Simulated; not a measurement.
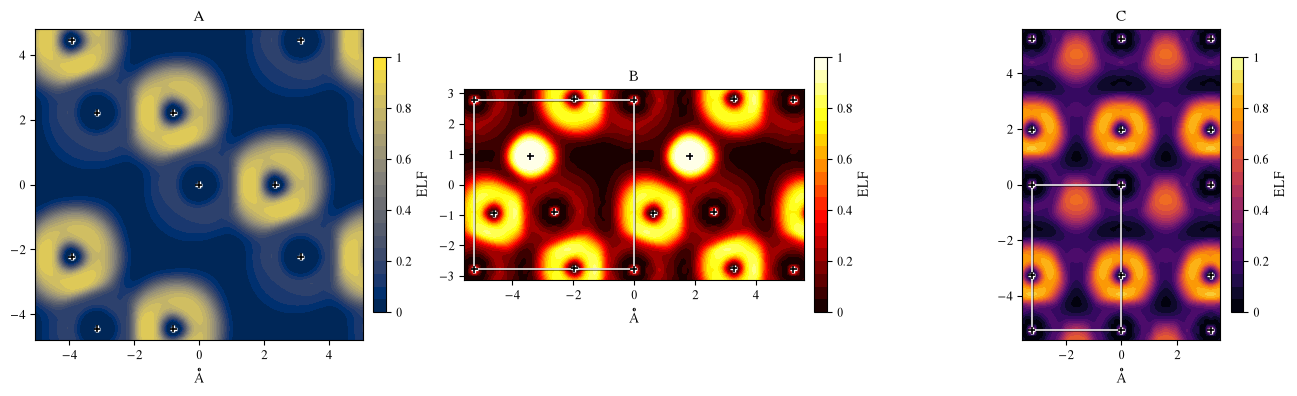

The ELF of 3 systems, each on a plane through atoms (crosses mark nuclei in the plane).

Theory: DFT PBE, scalar-relativistic, plane waves, PAW.

System 1: GaN, the (100) plane of the conventional cell. Space group P6₃mc; a cell that goes back to a database of computed crystals (as listed there, or changed since), not necessarily the ambient phase.

```
Ga N
1.0
     3.21837    0.00000    0.00000
    -1.60919    2.78719    0.00000
     0.00000    0.00000    5.24317
Ga N
2 2
Direct
  0.66667 0.33333 0.49913
  0.33333 0.66667 0.99913
  0.66667 0.33333 0.87587
  0.33333 0.66667 0.37587
```

System 2: Ga$_{6}$HN$_{6}$ (cell with a defect), the (001) plane of the calculation cell. Spin-polarised.

```xyz
13
Lattice="0.0000 0.0000 -5.2432 4.8276 2.7872 0.0000 0.0000 -5.5744 0.0000" Properties=species:S:1:pos:R:3 pbc="T T T"
Ga    3.2189   -1.8646   -2.6100
Ga    1.6053    0.9227   -2.6100
Ga    4.8259    0.9265   -2.6099
Ga    1.5818   -0.9193   -5.2364
Ga    4.8259   -0.9639   -5.2363
Ga    3.2424    1.8678   -5.2364
N     3.1841   -1.8444   -0.6541
N     1.6402    0.9428   -0.6541
N     4.8259    0.8862   -0.6541
N     1.6178   -0.9402   -3.2460
N     4.8259   -0.9223   -3.2460
N     3.2064    1.8471   -3.2460
H     4.8259    2.7821   -4.4420
```

System 3: ZnS, the (100) plane of the calculation cell. Space group F-43m; a cell that goes back to a database of computed crystals (as listed there, or changed since), not necessarily the ambient phase.

Which map belongs to which system?

Panel A is system 3, ZnS: the plane holds Zn and S. Zn–S (2.36 Å): the ELF peaks at about 0.90 in the valence shell of S, 0.9 Å from its nucleus, and is about 0.55 at the midpoint. Panel B is system 2, Ga$_{6}$HN$_{6}$: the plane holds Ga, N and H. Ga–N (1.96 Å): the ELF peaks at about 0.85 in the valence shell of N, 0.7 Å from its nucleus, and is about 0.45 at the midpoint. Panel C is system 1, GaN: the plane holds Ga and N. Ga–N (1.98 Å): the ELF peaks at about 0.85 in the valence shell of N, 0.7 Å from its nucleus, and is about 0.45 at the midpoint.

Wall times: PBE single point (32 atoms), 16 s on 4 threads; PBE cell relaxation (4 atoms), 63 s on one thread; PBE relaxation (13 atoms), 72 s on 4 threads. They ran on Arm Neoverse V1. Launch command of the longest: `dft run input.yaml --threads 4 --pin off --max-ram 8192MiB --backend cpu --events-out ev --progress --plain --runs-dir out`. The times give a sense of scale, and aren't a controlled comparison. The hosts were shared, and the program was a development build.
